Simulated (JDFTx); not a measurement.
## As: geometry relaxation (part 1 of 3)

The run: geometry relaxation of As (R-3m, 2 atoms in the cell). Method and program: Kohn-Sham DFT of a periodic cell, AM05, SG15-PBE-1.2, no spin polarisation (JDFTx 1.7.0 (patched build)).

The structure derives from an entry of the Crystallography Open Database.

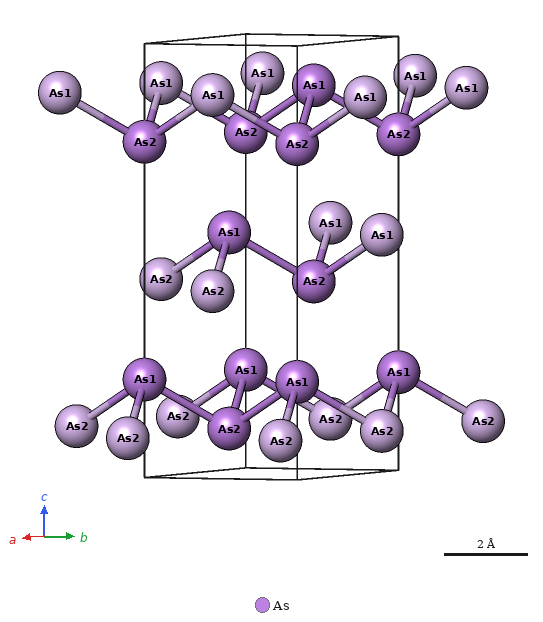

The starting structure (ball-and-stick view of the cell 3 times as large as that of the calculation, set on its symmetry axes, seen at an oblique angle; neighbours outside the cell are drawn fainter; atoms are numbered from 1 in the order of the input). An atom can appear more than once, as a periodic image. Near neighbours in the periodic cell (some may lie outside the picture): As has 3 As at 2.51 Å.

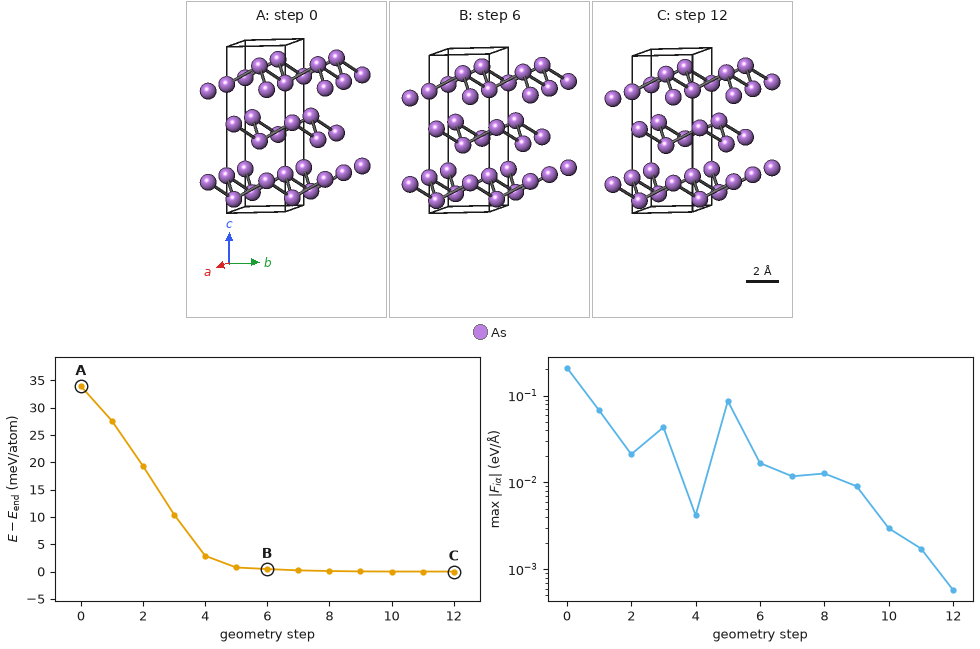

Frames of the relaxation (ball-and-stick view of the cell 3 times as large as that of the calculation, set on its symmetry axes, repeated 2 × 2 × 1, seen slightly off an axis) above the curves, on which the letters mark them (steps are counted from 0).

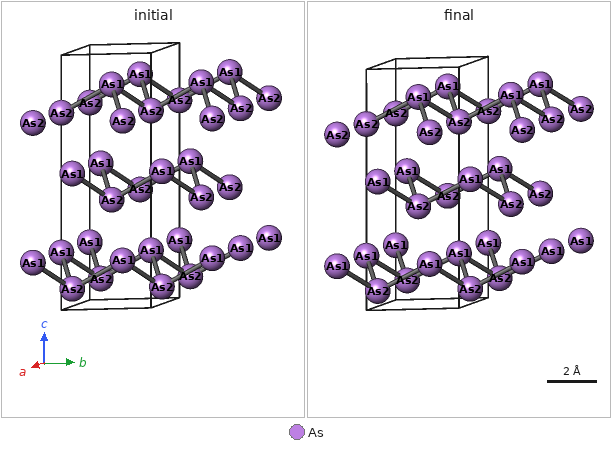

Before (left) and after (right) the relaxation, at one scale (ball-and-stick view of the cell 3 times as large as that of the calculation, set on its symmetry axes, repeated 2 × 2 × 1, seen slightly off an axis). The largest moves relative to the cell, 0.009 Å, are those of As1 and As2. Cell: a = b 3.762 → 3.884 Å (+3.3 %), c 10.542 → 9.970 Å (−5.4 %). Volume +0.8 %. Among the contacts that change: As1–As2 2.506 → 2.544 Å. Among the angles that change: As2–As1–As2 97.3° → 99.6°. The space group stays R-3m (No. 166). The energy falls by 33.9 meV per atom in 12 geometry steps. The largest force component goes from 0.21 to 0.00058 eV/Å. (Atoms are counted from 1 in the order of the input.)

These pictures come from the run below.

The input
```
lattice \
    3.5541910346    -3.5541910346     0.0000000000 \
    2.0520131505     2.0520131505    -4.1040263011 \
    6.6406147546     6.6406147546     6.6406147546
coords-type Lattice
ion As     0.2260000000     0.2260000000     0.2260000000 1
ion As     0.7740000000     0.7740000000     0.7740000000 1

ion-species pseudo/As.upf
elec-cutoff 40 320
elec-ex-corr gga-x-am05 gga-c-am05
kpoint-folding 3 3 3
elec-smearing Fermi 0.0018374661
elec-n-bands 10
electronic-SCF nIterations 100 energyDiffThreshold 1e-09
electronic-minimize nIterations 30 energyDiffThreshold 1e-7
forces-output-coords Cartesian
lattice-minimize nIterations 40 energyDiffThreshold 1e-6

dump-name run.$VAR
dump End Ecomponents EigStats BandEigs Kpoints Forces Stress ElecDensity KEdensity
```

Launch command:
```bash
jdftx -c 1 -i As.in -o As.out
```

What the program printed
```
*************** JDFTx 1.7.0 (patched build) ***************

Input parsed successfully to the following command list (including defaults):
[... the input with its defaults ...]

---------- Setting up symmetries ----------

Non-trivial transmission matrix:
[   1   0   0  ]
[  -1   1   0  ]
[   0  -1   1  ]
with reduced lattice vectors:
[      7.108382     -3.554191      0.000000  ]
[      0.000000      6.156039     -4.104026  ]
[      0.000000      0.000000      6.640615  ]

Found 12 point-group symmetries of the bravais lattice
Found 12 space-group symmetries with basis
Applied RMS atom displacement 0 bohrs to make symmetries exact.

---------- Initializing the Grid ----------
R =
[      3.55419     -3.55419            0  ]
[      2.05201      2.05201     -4.10403  ]
[      6.64061      6.64061      6.64061  ]
unit cell volume = 290.59
G =
[   0.883912   0.510327   0.315392  ]
[  -0.883912   0.510327   0.315392  ]
[ 6.89868e-18   -1.02065   0.315392  ]
Minimum fftbox size, Smin = [  64  64  64  ]
Chosen fftbox size, S = [  64  64  64  ]

---------- Initializing tighter grid for wavefunction operations ----------
R =
[      3.55419     -3.55419            0  ]
[      2.05201      2.05201     -4.10403  ]
[      6.64061      6.64061      6.64061  ]
unit cell volume = 290.59
G =
[   0.883912   0.510327   0.315392  ]
[  -0.883912   0.510327   0.315392  ]
[ 6.89868e-18   -1.02065   0.315392  ]
Minimum fftbox size, Smin = [  48  48  48  ]
Chosen fftbox size, S = [  48  48  48  ]

---------- Exchange Correlation functional ----------
Initialized LibXC exchange functional 'Armiento & Mattsson 05'
Initialized LibXC correlation functional 'Armiento & Mattsson 05'

---------- Setting up pseudopotentials ----------
Width of ionic core gaussian charges (only for fluid interactions / plotting) set to 0

Reading pseudopotential file 'pseudo/As.upf':
  'As' pseudopotential, 'PBE' functional
  Generated using ONCVPSP code by D. R. Hamann
  5 valence electrons, 0 orbitals, 6 projectors, 602 radial grid points, with lMax = 2
  Core radius for overlap checks: 2.53 bohrs.

Initialized 1 species with 2 total atoms.

Folded 1 k-points by 3x3x3 to 27 k-points.

---------- Setting up k-points, bands, fillings ----------
Reduced to 6 k-points under symmetry.
Computing the number of bands and number of electrons
Calculating initial fillings.
nElectrons:  10.000000   nBands: 10   nStates: 6

----- Setting up reduced wavefunction bases (one per k-point) -----
average nbasis = 3513.889 , ideal nbasis = 3511.272

---------- Setting up ewald sum ----------
Optimum gaussian width for ewald sums = 2.408321 bohr.
Real space sum over 1331 unit cells with max indices [  5  5  5  ]
Reciprocal space sum over 2197 terms with max indices [  6  6  6  ]

---------- Allocating electronic variables ----------
Initializing wave functions:  (No orbitals for LCAO)  bandwidth-limited random numbers

--------- Lattice Minimization ---------

Setting the auxilliary hamiltonian equal to the subspace hamiltonian.

-------- Electronic minimization -----------
Will mix electronic density at each iteration.
	FillingsUpdate:  mu: +0.432279545  nElectrons: 10.000000
	FillingsUpdate:  mu: +0.166900917  nElectrons: 10.000000
SCF: Cycle:  0   F: -12.354317613691988   dF: -2.991e+00   |Residual|: 5.716e-01   |deigs|: 2.373e-01
	FillingsUpdate:  mu: +0.208064317  nElectrons: 10.000000
SCF: Cycle:  1   F: -12.549084149504326   dF: -1.948e-01   |Residual|: 3.270e-01   |deigs|: 5.399e-02
	FillingsUpdate:  mu: +0.279771257  nElectrons: 10.000000
SCF: Cycle:  2   F: -12.649263392201563   dF: -1.002e-01   |Residual|: 6.314e-02   |deigs|: 7.208e-02
	FillingsUpdate:  mu: +0.264441358  nElectrons: 10.000000
SCF: Cycle:  3   F: -12.650066387971981   dF: -8.030e-04   |Residual|: 3.883e-02   |deigs|: 1.187e-02
	FillingsUpdate:  mu: +0.273560387  nElectrons: 10.000000
SCF: Cycle:  4   F: -12.651757826493135   dF: -1.691e-03   |Residual|: 6.670e-03   |deigs|: 7.413e-03
	FillingsUpdate:  mu: +0.275658214  nElectrons: 10.000000
SCF: Cycle:  5   F: -12.651821782706360   dF: -6.396e-05   |Residual|: 1.231e-03   |deigs|: 1.581e-03
	FillingsUpdate:  mu: +0.275253729  nElectrons: 10.000000
SCF: Cycle:  6   F: -12.651822754843867   dF: -9.721e-07   |Residual|: 5.525e-04   |deigs|: 3.424e-04
	FillingsUpdate:  mu: +0.275400040  nElectrons: 10.000000
SCF: Cycle:  7   F: -12.651823015012754   dF: -2.602e-07   |Residual|: 6.406e-05   |deigs|: 1.119e-04
	FillingsUpdate:  mu: +0.275406843  nElectrons: 10.000000
SCF: Cycle:  8   F: -12.651823018435394   dF: -3.423e-09   |Residual|: 6.512e-05   |deigs|: 1.096e-05
	FillingsUpdate:  mu: +0.275393442  nElectrons: 10.000000
SCF: Cycle:  9   F: -12.651823024816137   dF: -6.381e-09   |Residual|: 1.614e-05   |deigs|: 2.638e-05
	FillingsUpdate:  mu: +0.275390083  nElectrons: 10.000000
SCF: Cycle: 10   F: -12.651823025074512   dF: -2.584e-10   |Residual|: 5.158e-06   |deigs|: 1.039e-05
	FillingsUpdate:  mu: +0.275389111  nElectrons: 10.000000
SCF: Cycle: 11   F: -12.651823025104818   dF: -3.031e-11   |Residual|: 2.409e-06   |deigs|: 8.196e-06
SCF: Converged (|Delta E|<1.000000e-09 for 2 iters).

Setting wave functions to eigenvectors of Hamiltonian
# Lattice vectors:
R =
[      3.55419     -3.55419            0  ]
[      2.05201      2.05201     -4.10403  ]
[      6.64061      6.64061      6.64061  ]
unit cell volume = 290.59

# Strain tensor in Cartesian coordinates:
[            0            0            0  ]
[            0            0            0  ]
[            0            0            0  ]

# Stress tensor in Cartesian coordinates [Eh/a0^3]:
[ -0.000186409            0            0  ]
[            0 -0.000186409            0  ]
[            0            0  8.04884e-05  ]

# Ionic positions in lattice coordinates:
ion As   0.226000000000000   0.226000000000000   0.226000000000000 1
ion As   0.774000000000000   0.774000000000000   0.774000000000000 1

# Forces in Cartesian coordinates:
force As   0.000000000000000  -0.000000000000000   0.004083288782474 1
force As  -0.000000000000000  -0.000000000000000  -0.004083288782474 1

# Energy components:
   Eewald =      -13.2967517667637427
       EH =        0.7138679396574777
     Eloc =       -4.2661674484365886
      Enl =        3.2415550105472835
      Exc =       -3.0999660642904869
       KE =        4.0556393301779661
-------------------------------------
     Etot =      -12.6518229991080933
       TS =        0.0000000259967253
-------------------------------------
        F =      -12.6518230251048180

LatticeMinimize: Iter:   0  F: -12.651823025104818  |grad|_K:  1.340e-02

-------- Electronic minimization -----------
Will mix electronic density at each iteration.
	FillingsUpdate:  mu: +0.275389111  nElectrons: 10.000000
	FillingsUpdate:  mu: +0.274639234  nElectrons: 10.000000
SCF: Cycle:  0   F: -12.651978311392172   dF: -3.454e-05   |Residual|: 3.052e-03   |deigs|: 2.160e-05
	FillingsUpdate:  mu: +0.274486731  nElectrons: 10.000000
SCF: Cycle:  1   F: -12.651990924267171   dF: -1.261e-05   |Residual|: 1.439e-03   |deigs|: 1.483e-04
	FillingsUpdate:  mu: +0.274375671  nElectrons: 10.000000
SCF: Cycle:  2   F: -12.651994397650402   dF: -3.473e-06   |Residual|: 3.602e-04   |deigs|: 1.173e-04
	FillingsUpdate:  mu: +0.274395541  nElectrons: 10.000000
SCF: Cycle:  3   F: -12.651994415364955   dF: -1.771e-08   |Residual|: 1.012e-04   |deigs|: 1.225e-05
	FillingsUpdate:  mu: +0.274384456  nElectrons: 10.000000
SCF: Cycle:  4   F: -12.651994442258621   dF: -2.689e-08   |Residual|: 4.256e-05   |deigs|: 1.139e-05
	FillingsUpdate:  mu: +0.274385748  nElectrons: 10.000000
SCF: Cycle:  5   F: -12.651994444243249   dF: -1.985e-09   |Residual|: 1.335e-05   |deigs|: 2.071e-06
	FillingsUpdate:  mu: +0.274386665  nElectrons: 10.000000
SCF: Cycle:  6   F: -12.651994444534184   dF: -2.909e-10   |Residual|: 3.236e-06   |deigs|: 1.025e-06
	FillingsUpdate:  mu: +0.274386625  nElectrons: 10.000000
SCF: Cycle:  7   F: -12.651994444556518   dF: -2.233e-11   |Residual|: 9.670e-07   |deigs|: 2.651e-07
SCF: Converged (|Delta E|<1.000000e-09 for 2 iters).

Setting wave functions to eigenvectors of Hamiltonian
LatticeMinimize: 	Wolfe criterion not satisfied: alpha: 1  (E-E0)/|gdotd0|: -0.954559  gdotd/gdotd0: 0.910404 (taking cubic step)

-------- Electronic minimization -----------
Will mix electronic density at each iteration.
	FillingsUpdate:  mu: +0.274386625  nElectrons: 10.000000
	FillingsUpdate:  mu: +0.272873605  nElectrons: 10.000000
SCF: Cycle:  0   F: -12.652225173862327   dF: -1.377e-04   |Residual|: 6.097e-03   |deigs|: 2.743e-05
	FillingsUpdate:  mu: +0.272579910  nElectrons: 10.000000
SCF: Cycle:  1   F: -12.652275572700356   dF: -5.040e-05   |Residual|: 2.874e-03   |deigs|: 2.905e-04
	FillingsUpdate:  mu: +0.272366575  nElectrons: 10.000000
SCF: Cycle:  2   F: -12.652289357927462   dF: -1.379e-05   |Residual|: 7.175e-04   |deigs|: 2.296e-04
	FillingsUpdate:  mu: +0.272405586  nElectrons: 10.000000
SCF: Cycle:  3   F: -12.652289435593687   dF: -7.767e-08   |Residual|: 1.984e-04   |deigs|: 2.347e-05
	FillingsUpdate:  mu: +0.272385700  nElectrons: 10.000000
SCF: Cycle:  4   F: -12.652289533896003   dF: -9.830e-08   |Residual|: 8.036e-05   |deigs|: 2.104e-05
	FillingsUpdate:  mu: +0.272387944  nElectrons: 10.000000
SCF: Cycle:  5   F: -12.652289542129362   dF: -8.233e-09   |Residual|: 2.218e-05   |deigs|: 4.059e-06
	FillingsUpdate:  mu: +0.272389265  nElectrons: 10.000000
SCF: Cycle:  6   F: -12.652289542832730   dF: -7.034e-10   |Residual|: 6.001e-06   |deigs|: 1.402e-06
	FillingsUpdate:  mu: +0.272389401  nElectrons: 10.000000
SCF: Cycle:  7   F: -12.652289542909633   dF: -7.690e-11   |Residual|: 2.314e-06   |deigs|: 2.172e-07
SCF: Converged (|Delta E|<1.000000e-09 for 2 iters).

Setting wave functions to eigenvectors of Hamiltonian
# Lattice vectors:
R =
[      3.56737     -3.56737            0  ]
[      2.05962      2.05962     -4.11924  ]
[         6.63         6.63         6.63  ]
unit cell volume = 292.28

# Strain tensor in Cartesian coordinates:
[   0.00370715            0            0  ]
[            0   0.00370715            0  ]
[            0            0   -0.0015988  ]

# Stress tensor in Cartesian coordinates [Eh/a0^3]:
[ -0.000147135            0            0  ]
[            0 -0.000147135            0  ]
[            0            0  9.69635e-05  ]

# Ionic positions in lattice coordinates:
ion As   0.226615114860415   0.226615114860415   0.226615114860400 1
ion As   0.773384885139585   0.773384885139585   0.773384885139600 1

# Forces in Cartesian coordinates:
force As   0.000000000000000  -0.000000000000000   0.001317824314581 1
force As   0.000000000000000   0.000000000000000  -0.001317824314581 1

# Energy components:
   Eewald =      -13.2836638235278830
       EH =        0.7093861935833201
     Eloc =       -4.2647218589375946
      Enl =        3.2381478294804609
      Exc =       -3.0947595831204859
       KE =        4.0433217186037256
-------------------------------------
     Etot =      -12.6522895239184585
       TS =        0.0000000189911757
-------------------------------------
        F =      -12.6522895429096334

LatticeMinimize: Iter:   1  F: -12.652289542909633  |grad|_K:  1.030e-02  alpha:  3.000e+00  linmin: -3.249e-01
```
